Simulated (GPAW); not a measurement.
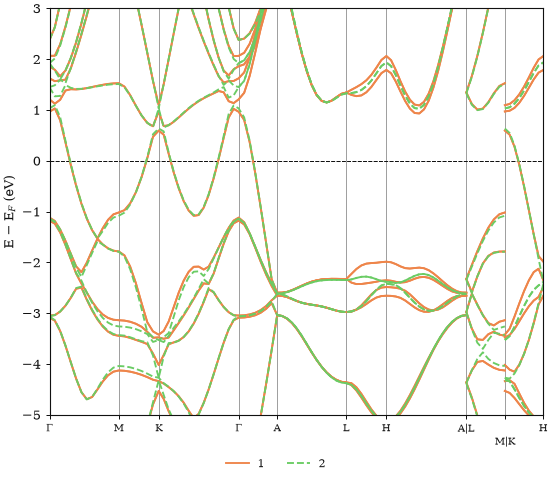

Band structures of NiAs-type HfC, space group P6_3/mmc (No. 194), 4 atoms in the cell (a = 3.343 Å, c = 5.203 Å (hexagonal axes)), by two methods on the same cell. Each is counted from its own Fermi level.

Which curve is which? The methods: PBEsol, PBEsol+SOC.

Answer. 1 is PBEsol+SOC; 2 is PBEsol. PBEsol+SOC gives a metal and PBEsol gives a metal. Spin-orbit coupling splits levels that are degenerate without it.

Settings. PBEsol+SOC: PAW data sets generated in the run's folder for this functional, spin-orbit coupling, no magnetisation, 9×9×5 k mesh, 800 eV cutoff, Fermi-Dirac smearing of 0.05 eV (GPAW 26.7.0). PBEsol: PAW data sets generated in the run's folder for this functional, no spin polarisation, no spin-orbit coupling, 9×9×5 k mesh, 800 eV cutoff, Fermi-Dirac smearing of 0.05 eV (GPAW 26.7.0).

The cell is at −6 GPa in PBEsol+SOC and −6 GPa in PBEsol. The usual form of HfC is rocksalt. PBEsol+SOC: spin-orbit coupling was added after a scalar SCF, so levels and gaps hold it while energy, forces, pressure and moments don't. PBEsol+SOC: this program's spin-orbit splittings come out too wide for heavy elements.

Run times: two timed runs behind this (PBEsol band structure; inputs of 4 atoms) needed 2.7 min of wall time each, on one thread of Arm Neoverse V2. The hosts were shared with other jobs, which can slow a run.
